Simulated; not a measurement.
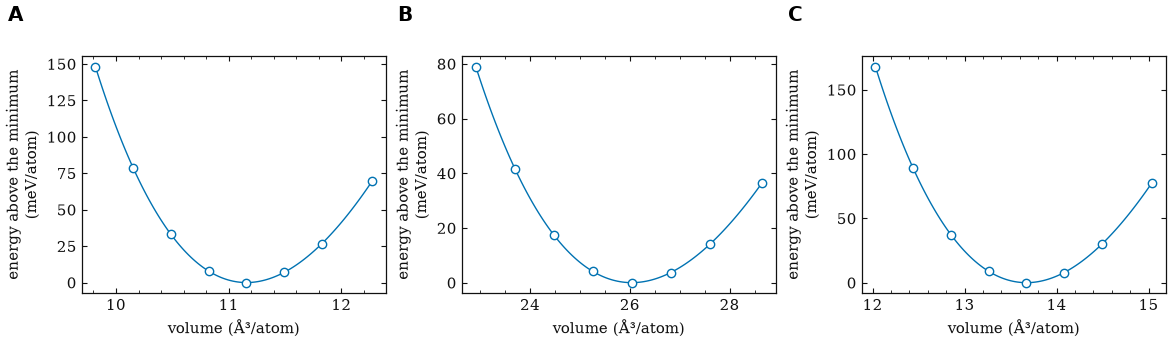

Each panel shows the energy above the minimum against volume for one of these solids: CdS, P6_3mc (No. 186); Si₂W, I4/mmm (No. 139); ZrO₂, Fm-3m (No. 225).

Calculation: third-order Birch-Murnaghan fit to density functional energies at scaled volumes of the given relaxed cell, shape and atoms relaxed at each volume (as far as symmetry leaves them free); energies count from the fitted minimum; plane waves with PAW datasets, Γ-centred k mesh. Level: PBE, no spin polarisation.

**Which panel belongs to which solid?**

A is ZrO₂ (energy above the minimum from −0.1 meV/atom to 147.9 meV/atom, V0 11.16 Å³/atom, B0 236 GPa); B is CdS (energy above the minimum from 0.0 meV/atom to 78.9 meV/atom, V0 26.04 Å³/atom, B0 53.2 GPa); C is Si₂W (energy above the minimum from 0.0 meV/atom to 167.8 meV/atom, V0 13.67 Å³/atom, B0 217 GPa).

Time and hardware: 24 of the runs behind this (inputs of 3 to 4 atoms) took 0.98 to 27 s of wall time each (median 14 s), on 1 to 2 threads of various AMD EPYC, Arm Neoverse and Intel Xeon processors. The hosts were shared, and the program was a development build.
